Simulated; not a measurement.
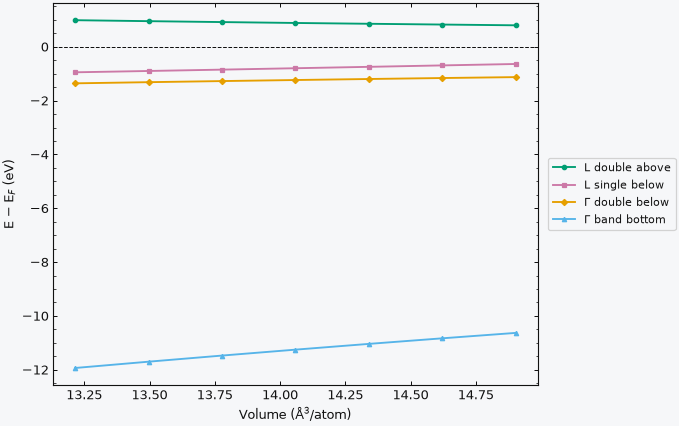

Levels at named k points against volume, from the Fermi level of each run. Each is named by its point, its degeneracy (spin aside) and its side of the Fermi level at the middle volume, where it is the nearest level on that side; the band bottom is the lowest valence level above the core-like shells.

System: fcc Ir, space group Fm-3m (No. 225), 1 atom in the primitive cell. The cell is scaled at fixed shape and fractional positions; at the middle volume, cubic a = 3.831 Å. LDA, built-in PAW, no spin polarisation, no spin-orbit coupling, 12×12×12 k mesh, 420 eV cutoff, Fermi-Dirac smearing of 0.05 eV.

> How does each level move against the Fermi level from 13.22 Å³/atom to 14.90 Å³/atom?

L double above goes from +0.99 to +0.80 eV, L single below goes from −0.95 to −0.64 eV, Γ double below goes from −1.36 to −1.13 eV and Γ band bottom goes from −11.94 to −10.63 eV.

> How does the occupied bandwidth scale with volume?

The Fermi level lies 11.94 eV above the band bottom at the smallest volume and 10.63 eV at the largest, a power law of about V^−0.96.

> Does any of these levels cross the Fermi level?

No: each stays on its side over the whole range; the nearest approach is 0.64 eV.

| volume | L double above (eV) | L single below (eV) | Γ double below (eV) | Γ band bottom (eV) |
| --- | --- | --- | --- | --- |
| 13.22 Å³/atom | 0.99 | −0.95 | −1.36 | −11.94 |
| 13.50 Å³/atom | 0.95 | −0.90 | −1.32 | −11.70 |
| 13.78 Å³/atom | 0.92 | −0.85 | −1.27 | −11.47 |
| 14.06 Å³/atom | 0.88 | −0.80 | −1.24 | −11.25 |
| 14.34 Å³/atom | 0.85 | −0.75 | −1.20 | −11.04 |
| 14.62 Å³/atom | 0.82 | −0.69 | −1.16 | −10.83 |
| 14.90 Å³/atom | 0.80 | −0.64 | −1.13 | −10.63 |

Spin-orbit coupling is left out, which matters for Ir. The PAW data sets were made with another functional. The Fermi level is that of this mesh and smearing. The pressure runs from 20 to −25 GPa along the series.

Wall times: LDA single point (6 runs), 0.62 to 0.79 s each; LDA band structure, 1.3 s. They ran on 2 threads of Arm Neoverse V1. Launch command: `dft run input.yaml --threads 2 --pin off --max-ram 5632MiB --backend cpu --events-out ev --progress --plain --runs-dir out`. This isn't a like-for-like benchmark. The hosts were shared with other jobs. The program was a development build.
